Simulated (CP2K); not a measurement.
## Energy of CuPd along an even scaling of the cell

System: CuPd (Cmmm, 2 atoms in the cell).
Method: Kohn-Sham DFT of a periodic cell, PBEsol, GTH-PBE with UZH-TZVP basis, no spin polarisation (CP2K 2026.2).

The 6 runs differ only in the geometry, by an even scaling of the cell at fixed fractional positions. The structure derives from a Materials Project entry.

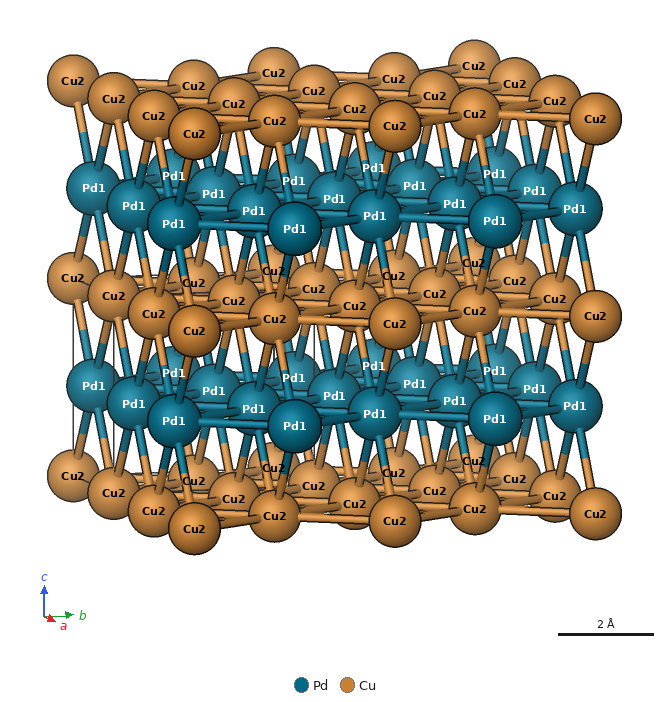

Figure 1. The structure of run 4 (ball-and-stick view of the cell 2 times as large as that of the calculation, set on its symmetry axes, repeated 3 × 2 × 2, seen slightly off an axis; atoms are numbered from 1 in the order of the input). An atom can appear more than once, as a periodic image.

**Input of run 4**
```
&GLOBAL
  PROJECT cupd_eos
  RUN_TYPE ENERGY_FORCE
  PRINT_LEVEL LOW
&END GLOBAL
&FORCE_EVAL
  METHOD QS
  STRESS_TENSOR ANALYTICAL
  &DFT
    BASIS_SET_FILE_NAME BASIS_MOLOPT_UZH
    POTENTIAL_FILE_NAME POTENTIAL_UZH
    WFN_RESTART_FILE_NAME previous-RESTART.kp
    &MGRID
      CUTOFF 500
      REL_CUTOFF 60
      NGRIDS 5
    &END MGRID
    &QS
      METHOD GPW
      EPS_DEFAULT 1.0E-10
    &END QS
    &KPOINTS
      SCHEME MONKHORST-PACK 11 11 7
      GAMMA_CENTERED T
      SYMMETRY T
      SYMMETRY_BACKEND SPGLIB
    &END KPOINTS
    &SCF
      SCF_GUESS RESTART
      EPS_SCF 1.0E-6
      MAX_SCF 100
      ADDED_MOS 16
      CHOLESKY OFF
      EPS_EIGVAL 1.0E-7
      &DIAGONALIZATION ON
        ALGORITHM STANDARD
      &END DIAGONALIZATION
      &MIXING ON
        METHOD BROYDEN_MIXING
        ALPHA 0.4
        BETA 1.5
        NBUFFER 8
      &END MIXING
      &SMEAR ON
        METHOD FERMI_DIRAC
        ELECTRONIC_TEMPERATURE [K] 580.226
      &END SMEAR
    &END SCF
    &XC
      &XC_FUNCTIONAL
        &GGA_X_PBE_SOL
        &END GGA_X_PBE_SOL
        &GGA_C_PBE_SOL
        &END GGA_C_PBE_SOL
      &END XC_FUNCTIONAL
    &END XC
    &PRINT
      &KPOINTS ON
      &END KPOINTS
      &MULLIKEN ON
      &END MULLIKEN
      &MO ON
        ENERGIES T
        OCCUPATION_NUMBERS T
        &EACH
          QS_SCF 0
        &END EACH
        ADD_LAST NUMERIC
      &END MO
    &END PRINT
  &END DFT
  &SUBSYS
    &CELL
      A 2.6876936444 0.0000000000 0.0000000000
      B -0.9517243026 2.5135468919 0.0000000000
      C 0.0000000000 0.0000000000 4.2157349010
      PERIODIC XYZ
    &END CELL
    &COORD
      SCALED
      Pd  0.5000000000 0.5000000000 0.5000000000
      Cu  0.0000000000 0.0000000000 0.0000000000
    &END COORD
    &KIND Pd
      BASIS_SET TZVP-MOLOPT-PBE-GTH-q18
      POTENTIAL GTH-PBE-q18
    &END KIND
    &KIND Cu
      BASIS_SET TZVP-MOLOPT-PBE-GTH-q11
      POTENTIAL GTH-PBE-q11
    &END KIND
    &PRINT
      &ATOMIC_COORDINATES ON
      &END ATOMIC_COORDINATES
      &CELL ON
      &END CELL
    &END PRINT
  &END SUBSYS
  &PRINT
    &FORCES ON
    &END FORCES
    &STRESS_TENSOR ON
    &END STRESS_TENSOR
  &END PRINT
&END FORCE_EVAL
```

Command:
```bash
OMP_NUM_THREADS=1 cp2k.psmp -i cupd_eos.inp -o cupd_eos.out
```

Lattice vectors (Å) and fractional positions of run 4:
```
   2.687694    0.000000    0.000000
  -0.951724    2.513547    0.000000
   0.000000    0.000000    4.215735
Pd  0.500000  0.500000  0.500000
Cu  0.000000  0.000000  0.000000
```

Run 3 differs from it as follows:
```diff
-      A 2.6876936444 0.0000000000 0.0000000000
-      B -0.9517243026 2.5135468919 0.0000000000
-      C 0.0000000000 0.0000000000 4.2157349010
+      A 2.6520908610 0.0000000000 0.0000000000
+      B -0.9391171982 2.4802509596 0.0000000000
+      C 0.0000000000 0.0000000000 4.1598907772
```

**Results, with one run withheld**

| run | volume per atom (Å³) | free energy per atom, from the lowest run given (meV) | pressure (GPa) |
| --- | --- | --- | --- |
| 1 | 13.123 | 2.53 | 3.49 |
| 2 | 13.402 | 0.00 | −0.51 |
| 3 | 13.682 | ? | ? |
| 4 | 14.240 | 27.56 | −9.79 |
| 5 | 14.519 | 46.73 | −12.16 |
| 6 | 14.798 | 69.76 | −14.23 |

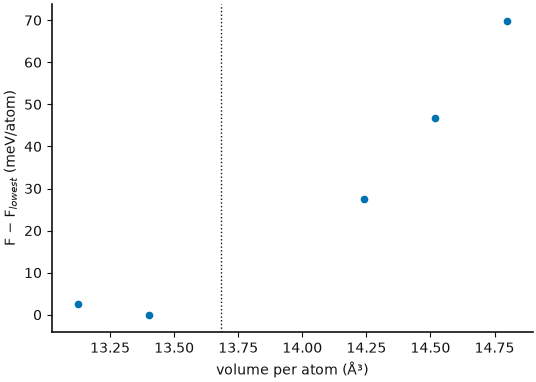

Figure 2. Free energy per atom of the runs given; the dotted line marks run 3.

What should run 3 give?

A cubic polynomial in V^(−2/3) (the Birch–Murnaghan form), fitted to the 5 runs given, misses them by at most 0.07 meV per atom. With x = V^(−2/3) − 0.17222 Å⁻², it reads F = 14.502 − 5498.6 x + 5.1777e+05 x² + 2.5349e+05 x³ (meV per atom). At run 3 it gives 3.74 meV per atom, and the run itself gives 4.01. The slope of the fit gives a pressure −dF/dV of −3.84 GPa there, and the run prints −4.02 GPa. The two needn't agree exactly: the fit is approximate, and the printed stress carries an error of its own. The fit has its minimum at 13.371 Å³ per atom, where V d²F/dV² gives 175 GPa. Cell shape and fractional positions are held, so this is the stiffness under even scaling; the relaxed bulk modulus wasn't computed.

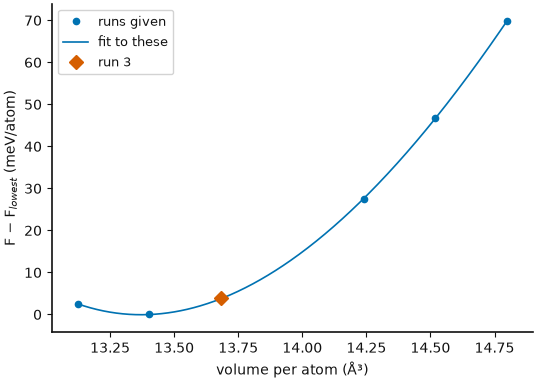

Figure 3. The fit and the withheld run.

**Some lines of the output (run 3)**
```
[...]
 CELL| Volume [angstrom^3]:                                            27.363141
 CELL_REF| Volume [angstrom^3]:                                        27.363141
                        Smear method:                                FERMI_DIRAC
  Step     Update method      Time    Convergence         Total energy    Change
  Fermi energy:                                                 0.38165172412165
  Total energy:                                              -174.19732827560696
  Total energy (extrapolated to T->0):                       -174.19713021780979
 MO| E(Fermi):            0.381652 a.u.         10.385272 eV
```

Cost: 6 timed runs behind this (PBEsol single point; inputs of 2 atoms) needed 1.9 to 3.5 min of wall time each (median 2.6 min), on one thread of AMD EPYC 9R45 (Zen 5). The hosts were shared, so the times are rough.
